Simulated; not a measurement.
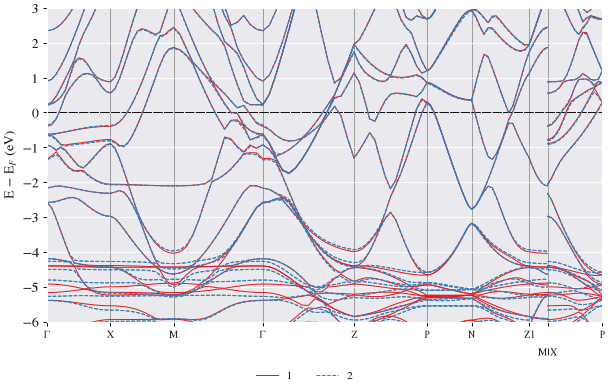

Band structures of AgIn2, space group I4/mcm (No. 140), 6 atoms in the primitive cell (a = 6.869 Å, c = 5.604 Å (tetragonal axes)), by two methods on the same cell. Each is counted from its own Fermi level.

> Which curve is which? The methods: PBEsol+SOC, PBEsol.

1 is PBEsol; 2 is PBEsol+SOC. PBEsol gives a metal and PBEsol+SOC gives a metal. Spin-orbit coupling splits levels that are degenerate without it.

Settings. PBEsol: built-in PAW, no spin polarisation, no spin-orbit coupling, 6×6×6 k mesh, 420 eV cutoff, Fermi-Dirac smearing of 0.05 eV. PBEsol+SOC: built-in PAW, spin-orbit coupling, no magnetisation, 6×6×6 k mesh, 420 eV cutoff, Fermi-Dirac smearing of 0.05 eV.

In reduced coordinates of the cell that was run, X is (0, 0, 0.5), M is (−0.5, 0.5, 0.5), Z is (0.416, 0.416, −0.416), P is (0.25, 0.25, 0.25), N is (0, 0.5, 0) and Z1 is (−0.416, 0.584, 0.416). Bands are joined in order of energy. The PAW data sets were made with another functional.

Wall times with 6 atoms in the input: PBEsol band structure, 30 s on 2 threads of Arm Neoverse V1; PBEsol band structure with spin-orbit coupling, 4.9 min on 2 threads of Arm Neoverse V2. Each time covers all that its run computed. The hosts were shared, and the program was a development build.
